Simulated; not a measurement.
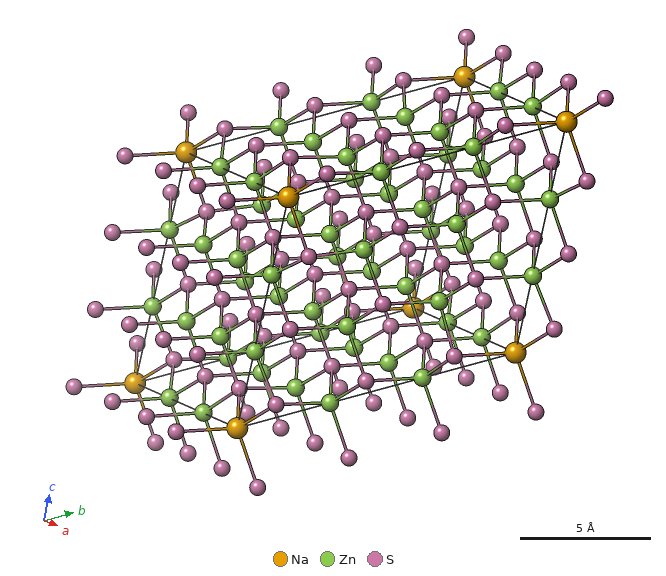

Drawn in the ball-and-stick manner and seen slightly off an axis. The box is the simulation cell; atoms on or close to its faces, edges and corners are drawn wherever they repeat. Some neighbours outside the box are added.

The box has a = 11.49 Å, b = 11.49 Å, c = 11.49 Å, α = 60.00°, β = 60.00°, γ = 60.00°.

Bond cut-offs: Na–S up to 3.18 Å, S–Zn up to 2.95 Å (cut-off distances).

The composition is NaZn$_{26}$S$_{27}$.

### Identify the Bravais lattice.

Face-centred cubic.

### Give the coordination environment of Zn.

Four S in a tetrahedral arrangement at about 2.3 to 2.4 Å.

### To which atoms is each Na bonded?

Four S in a tetrahedral arrangement at about 2.5 Å.

### What extended units do the bonds make?

The bonds build a three-dimensional framework.

The cell started as a structure as deposited in the Crystallography Open Database, repeated into a supercell with a point defect put in. The atoms were relaxed in a fixed cell with DFT, PBE, plane-wave PAW, scalar-relativistic, frozen cores.

Cost: the run behind this (54 atoms in its input) took 1.9 min (wall time) on 4 threads of Intel Xeon Platinum 8488C (Sapphire Rapids), with a peak memory of 6.3 GiB. The host was shared with other jobs. The program was a development build.
